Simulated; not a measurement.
```xyz
36
Lattice="-7.4062 0.0000 -6.8277 3.7031 6.4140 -6.8277 3.7031 -6.4140 -6.8277" Properties=species:S:1:pos:R:3 pbc="T T T"
Sn   -1.7262   -3.0527  -13.5253
Sn    1.8158    3.1575  -13.6616
Sn   -3.7289    0.0355   -6.8031
Sn    2.0204   -3.2751   -6.8090
Sn   -0.1139   -0.1058  -13.5738
Sn   -0.0452   -0.0056   -6.9938
Sn   -3.6741   -6.3896  -13.6072
Sn   -1.9411    3.1169  -13.6758
Sn    1.8749   -3.0379  -13.5777
Sn    3.7136    0.0241  -13.6341
Sn    3.4992    0.0918   -7.4512
Sn    1.8284    3.2695   -6.9459
Sn   -1.9114   -1.1211  -10.1168
S    -1.7914   -1.0795   -5.4624
S     0.2634   -4.3892  -12.1087
S     1.9297   -1.0049   -5.6218
S    -0.0524    2.3741  -12.1613
S     0.0275    2.0887   -5.5137
S    -3.8251   -4.3752  -12.0429
S    -1.8308    5.2908  -12.2131
S     2.0379   -1.0726  -12.0427
S     3.7343    2.2247  -12.2385
S    -3.7614    1.9083  -12.3836
S     5.5952   -1.1182  -12.1932
S    -0.0897   -2.1607   -8.4837
S     3.7383    4.3125   -8.3385
S     1.8589   -5.3459   -8.3073
S    -3.7006   -2.0928   -8.3997
S     1.6319    1.1839   -8.6230
S    -5.5517    1.1585   -8.2039
S     1.7870    1.0369  -15.0637
S     0.0007    4.3443   -8.3464
S     3.6018   -2.1560   -8.5081
S    -1.9448    1.1685  -15.3746
S    -1.9147    0.9693   -8.4934
S     0.2387   -2.2692  -15.2573
```

Computed with DFT PBE, scalar-relativistic, plane waves, PAW.

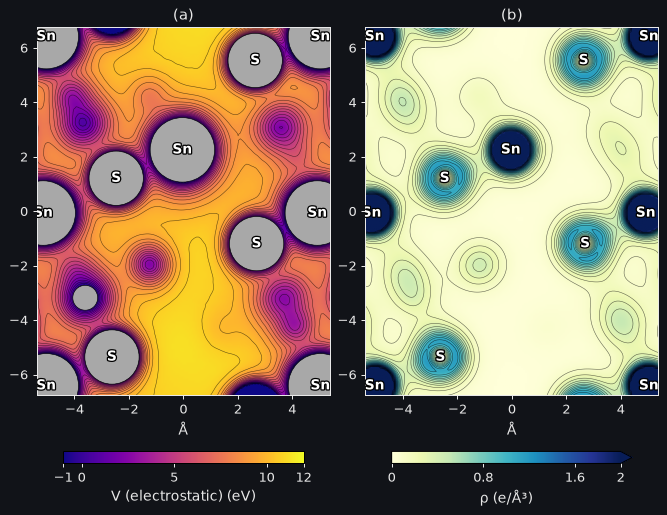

Sn₁₃S₂₃ (cell with a defect). (a) electrostatic potential (local pseudopotential plus Hartree) felt by an electron; (b) valence electron density on the (110) plane of the calculation cell. Grey discs cover the atomic cores in the potential map.

> What does the map show?

- Atoms in the plane: Sn and S.
- Sn–S (2.50 Å): ρ at the midpoint is about 0.5 e/Å³.
- Sn–S (2.55 Å): the density is about 0.46 e/Å³ at the midpoint.
- Sn–S (2.65 Å): ρ is about 0.38 e/Å³ halfway.
- Between the atoms the lowest density in this plane is 0.004 e/Å³.
- Outside the cores the potential energy rises away from the atoms and is highest about 2.2 Å from the nearest atoms; its zero is arbitrary.

Run time: the PBE relaxation behind this (36 atoms in its input) took 22 min of wall time on 4 threads of Arm Neoverse V1, with a peak memory of 3.5 GiB. Launch command: `dft run input.yaml --threads 4 --pin off --max-ram 10240MiB --backend cpu --events-out ev --progress --plain --runs-dir out`. The host was shared, so the time is rough. The program was a development build.
